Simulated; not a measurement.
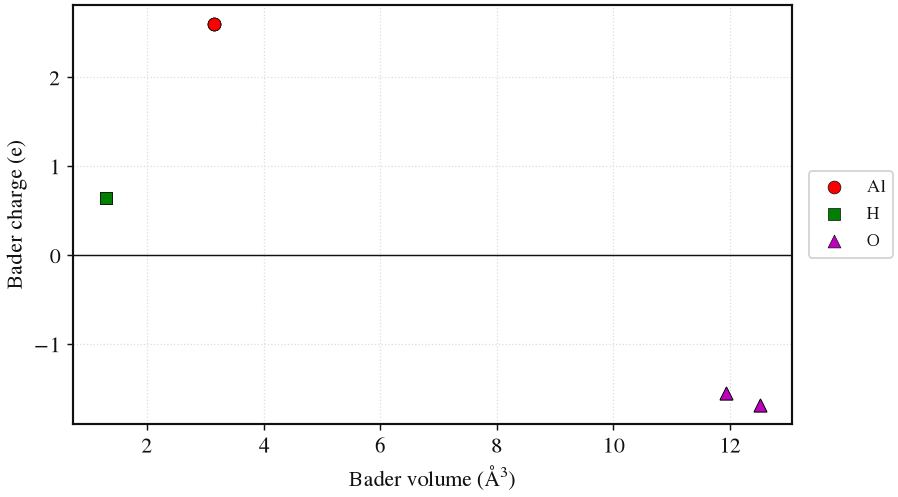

Bader charges of the atoms (positive: electrons lost), against the volumes of their basins.

The material is AlHO$_{2}$, space group Pnma (No. 62), 16 atoms in the cell, a database entry, rescaled; a = 4.37 Å, b = 9.36 Å, c = 2.82 Å, α = 90.00°, β = 90.00°, γ = 90.00°.

DFT with r2SCAN, PAW plane waves, no spin polarisation, 6×3×9 k mesh, 500 eV cutoff, Gaussian smearing of 0.06 eV.

Q: Which way does charge flow, and how much?

A: The Bader charges are Al +2.59 e, H +0.64 e and O from −1.68 to −1.55 e. Summed over the cell, Al gives up most (10.4 e) and O takes most (12.9 e).

Q: Which atoms take the most room?

A: O has the largest basins, 12.2 Å³ on average, and H the smallest, 1.3 Å³.

The atoms aren't at rest in this cell (largest force 0.4 eV/Å), so the relaxed material can differ. The cell is at 5 GPa in this functional.

Timing: the run behind this (16 atoms in its input) took 3.2 min (wall time) on one thread (processor not recorded). The program was a development build.
